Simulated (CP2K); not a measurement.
# Energy of TaSe$_{2}$ along an even scaling of the cell

System: TaSe$_{2}$ (3 atoms in the cell).
Method: Kohn-Sham DFT of a periodic cell, PBE, GTH-PBE with UZH-TZVP basis, no spin polarisation (CP2K 2026.2).

The 6 runs differ only in the geometry, by an even scaling of the cell at fixed fractional positions. The structure derives from a Materials Project entry.

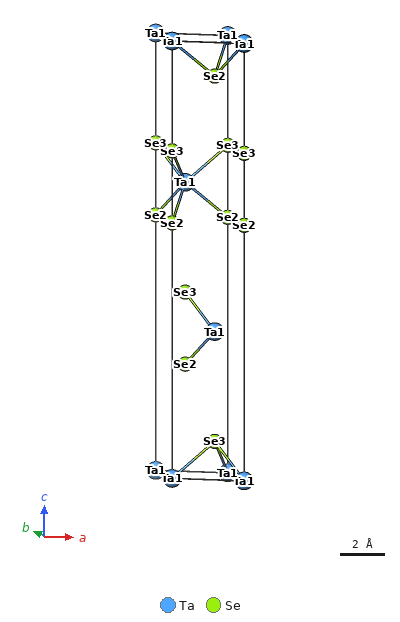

Figure 1. The structure of run 4 (ball-and-stick view of the cell 3 times as large as that of the calculation, set on its symmetry axes, seen slightly off an axis; atoms are numbered from 1 in the order of the input).

## Input of run 4
```
&GLOBAL
  PROJECT tase2_eos
  RUN_TYPE ENERGY_FORCE
  PRINT_LEVEL LOW
&END GLOBAL
&FORCE_EVAL
  METHOD QS
  STRESS_TENSOR ANALYTICAL
  &DFT
    BASIS_SET_FILE_NAME BASIS_MOLOPT_UZH
    POTENTIAL_FILE_NAME POTENTIAL_UZH
    WFN_RESTART_FILE_NAME previous-RESTART.kp
    &MGRID
      CUTOFF 450
      REL_CUTOFF 60
      NGRIDS 5
    &END MGRID
    &QS
      METHOD GPW
      EPS_DEFAULT 1.0E-10
    &END QS
    &KPOINTS
      SCHEME MONKHORST-PACK 9 9 9
      GAMMA_CENTERED T
      SYMMETRY T
      SYMMETRY_BACKEND SPGLIB
    &END KPOINTS
    &SCF
      SCF_GUESS RESTART
      EPS_SCF 1.0E-6
      MAX_SCF 100
      ADDED_MOS 15
      CHOLESKY OFF
      EPS_EIGVAL 1.0E-7
      &DIAGONALIZATION ON
        ALGORITHM STANDARD
      &END DIAGONALIZATION
      &MIXING ON
        METHOD BROYDEN_MIXING
        ALPHA 0.4
        BETA 1.5
        NBUFFER 8
      &END MIXING
      &SMEAR ON
        METHOD FERMI_DIRAC
        ELECTRONIC_TEMPERATURE [K] 580.226
      &END SMEAR
    &END SCF
    &XC
      &XC_FUNCTIONAL
        &GGA_X_PBE
        &END GGA_X_PBE
        &GGA_C_PBE
        &END GGA_C_PBE
      &END XC_FUNCTIONAL
    &END XC
    &PRINT
      &KPOINTS ON
      &END KPOINTS
      &MULLIKEN ON
      &END MULLIKEN
      &MO ON
        ENERGIES T
        OCCUPATION_NUMBERS T
        &EACH
          QS_SCF 0
        &END EACH
        ADD_LAST NUMERIC
      &END MO
    &END PRINT
  &END DFT
  &SUBSYS
    &CELL
      A 7.0776063369 0.0000000000 0.0000000000
      B 6.2147698947 3.3866128530 0.0000000000
      C 6.2147698947 1.5833903011 2.9936636034
      PERIODIC XYZ
    &END CELL
    &COORD
      SCALED
      Ta  0.9999379300 0.9999379300 0.9999379300
      Se  0.5841710600 0.5841710600 0.5841710600
      Se  0.7488910100 0.7488910100 0.7488910100
    &END COORD
    &KIND Ta
      BASIS_SET TZVP-MOLOPT-PBE-GTH-q13
      POTENTIAL GTH-PBE-q13
    &END KIND
    &KIND Se
      BASIS_SET TZVP-MOLOPT-PBE-GTH-q6
      POTENTIAL GTH-PBE-q6
    &END KIND
    &PRINT
      &ATOMIC_COORDINATES ON
      &END ATOMIC_COORDINATES
      &CELL ON
      &END CELL
    &END PRINT
  &END SUBSYS
  &PRINT
    &FORCES ON
    &END FORCES
    &STRESS_TENSOR ON
    &END STRESS_TENSOR
  &END PRINT
&END FORCE_EVAL
```

Command:
```bash
OMP_NUM_THREADS=1 cp2k.psmp -i tase2_eos.inp -o tase2_eos.out
```

Lattice vectors (Å) and fractional positions of run 4:
```
   7.077606    0.000000    0.000000
   6.214770    3.386613    0.000000
   6.214770    1.583390    2.993664
Ta  0.999938  0.999938  0.999938
Se  0.584171  0.584171  0.584171
Se  0.748891  0.748891  0.748891
```

Run 5 differs from it as follows:
```diff
-      A 7.0776063369 0.0000000000 0.0000000000
-      B 6.2147698947 3.3866128530 0.0000000000
-      C 6.2147698947 1.5833903011 2.9936636034
+      A 7.1235661074 0.0000000000 0.0000000000
+      B 6.2551266742 3.4086044617 0.0000000000
+      C 6.2551266742 1.5936723445 3.0131035222
```

## Results, with one run withheld

```tsv
run	volume per atom (Å³)	free energy per atom, from the lowest run given (meV)	pressure (GPa)
1	22.043	38.86	8.36
2	22.512	18.47	5.62
3	22.981	5.68	3.16
4	23.918	0.00	−1.07
5	24.387	?	?
6	24.856	16.64	−4.50
```

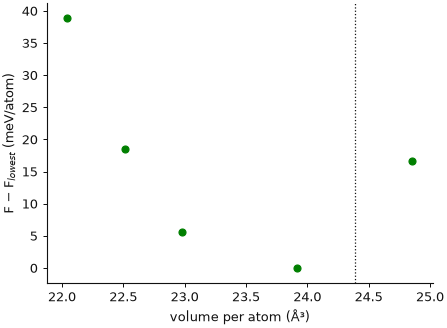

Figure 2. Free energy per atom of the runs given; the dotted line marks run 5.

Fit the runs given and predict run 5.

A cubic polynomial in V^(−2/3) (the Birch–Murnaghan form), fitted to the 5 runs given, misses them by under 0.01 meV per atom. With x = V^(−2/3) − 0.12284 Å⁻², it reads F = 1.7658 + 3472.8 x + 1.1504e+06 x² + 1.0661e+06 x³ (meV per atom). At run 5 it gives 5.81 meV per atom, and the run itself gives 5.81. The slope of the fit gives a pressure −dF/dV of −2.87 GPa there, and the run prints −2.87 GPa. The fit has its minimum at 23.663 Å³ per atom, where V d²F/dV² gives 101 GPa. Cell shape and fractional positions are held, so this is the stiffness under even scaling; the relaxed bulk modulus wasn't computed and can be far lower in a crystal of layers, chains or molecules like this one.

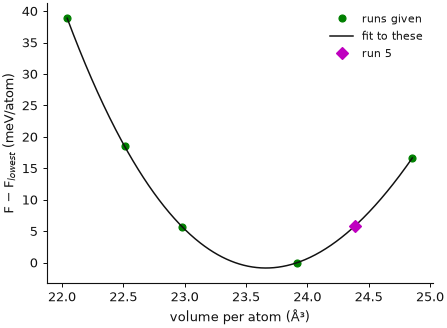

Figure 3. The fit and the withheld run.

## Some lines of the output (run 5)
```
[...]
 CELL| Volume [angstrom^3]:                                            73.162430
 CELL_REF| Volume [angstrom^3]:                                        73.162430
                        Smear method:                                FERMI_DIRAC
  Step     Update method      Time    Convergence         Total energy    Change
  Fermi energy:                                                 0.20472839181908
  Total energy:                                               -77.12468263960771
  Total energy (extrapolated to T->0):                        -77.12426805753253
 MO| E(Fermi):            0.204728 a.u.          5.570943 eV
```

Notes: Spin–orbit coupling is left out, which matters for Ta.

Run times: 6 timed runs behind this (PBE single point; inputs of 3 atoms) took 2 to 2.2 min of wall time each (median 2.1 min), on one thread of Intel Xeon at 2.7 GHz. The hosts were shared, so the times are rough.
